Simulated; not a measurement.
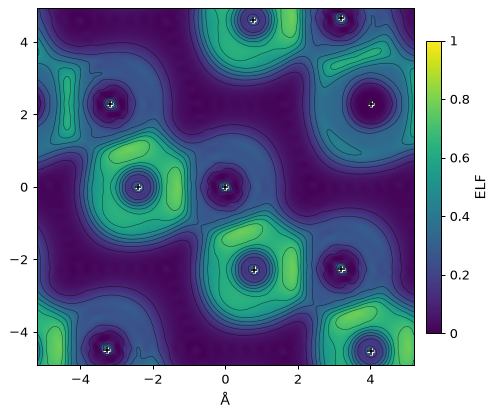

The electron localisation function on a plane through atoms (crosses mark nuclei in the plane).

All numbers below come from DFT LDA, scalar-relativistic, plane waves, PAW.

Candidates:
A. Ga₈TeAs₇ (cell charge +1, with a compensating background) (cell with a defect), a = 7.92 Å, b = 7.92 Å, c = 7.92 Å, α = 60.00°, β = 60.00°, γ = 60.00°. 
B. Ga₁₆SnAs₁₅ (cell charge −1, with a compensating background) (cell with a defect), a = 9.71 Å, b = 9.71 Å, c = 9.71 Å, α = 109.47°, β = 109.47°, γ = 109.47°. 
C. GaAs, a = 5.60 Å, b = 5.60 Å, c = 5.60 Å, α = 90.00°, β = 90.00°, γ = 90.00°. Space group F-43m; a cell that goes back to a database of computed crystals (as listed there, or changed since), not necessarily the ambient phase.

Which system is this?

Candidate B: Ga₁₆SnAs₁₅ on the (001) plane of the calculation cell, which holds Ga, Sn and As. Ga–As (2.41 Å): the ELF peaks at about 0.80 between the atoms, as expected for localised, covalent bonding. Ga–Sn (2.50 Å): the ELF peaks at about 0.65 between the atoms.

Wall-clock times: LDA cell relaxation (2 atoms), 16 s; LDA relaxation (2 runs, 16 to 32 atoms), 2 to 9 min each. They ran on 4 threads of Intel Xeon at 2.1 GHz (Emerald Rapids). Each time covers all that its run computed. The hosts were shared, and the program was a development build.
